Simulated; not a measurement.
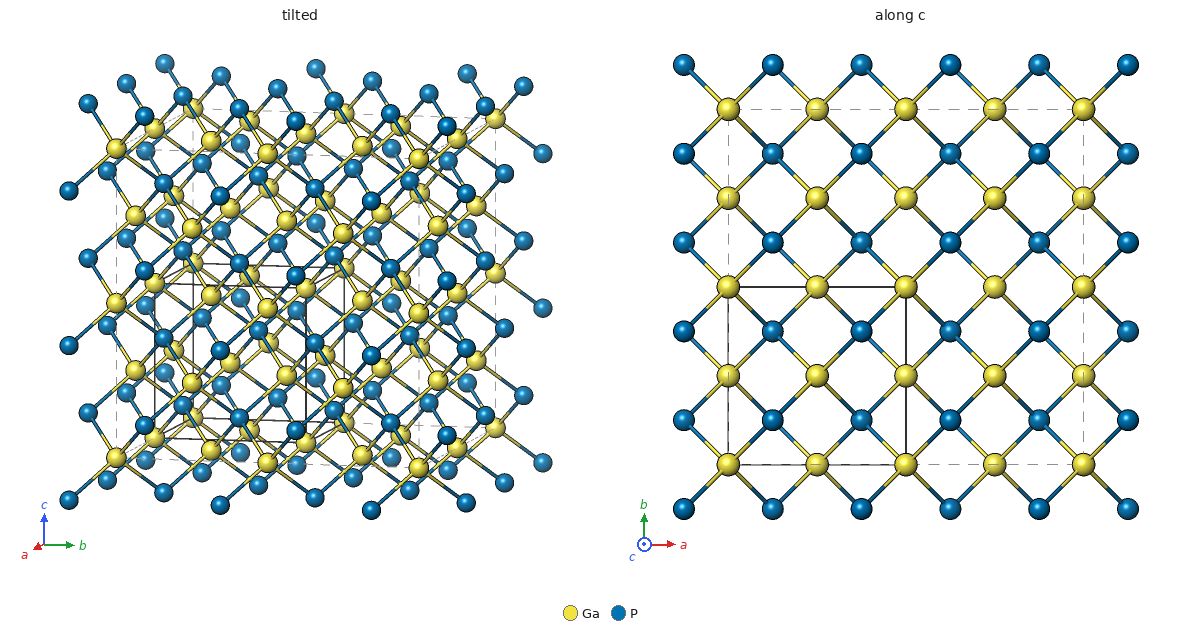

The crystal in a ball-and-stick representation, seen slightly off an axis and along the c axis. The solid frame is a single conventional unit cell within a 2×2×2 block. Some atoms of the next cells are drawn as well.

GaP, space group F-43m (No. 216), a = 5.36 Å, b = 5.36 Å, c = 5.36 Å, α = 90.00°, β = 90.00°, γ = 90.00°.

Run with DFT PBEsol, scalar-relativistic, plane waves, PAW and these settings: plane waves up to 420 eV, k-points about 0.20 Å⁻¹ apart, no spin polarisation.

Is it conducting or gapped at this level?

Answer. A semiconductor at this level, with a gap of 1.39 eV on the k-mesh (the true edges may lie between mesh points, so the gap can be somewhat smaller).

How strongly do the electrons screen (ε∞)?

Answer. ε∞ averages 10.4.

The structure was taken from a structure as deposited in the Crystallography Open Database. The cell was then strained or its atoms displaced on purpose. An electronic-structure calculation with the program was run on it.

A run of the PBEsol phonon calculation behind this took 2.8 min of wall time on one thread of Intel Xeon at 2.5 GHz (Skylake/Cascade Lake), with a peak memory of 0.64 GiB. The host was shared, so the time is rough. The program was a development build.
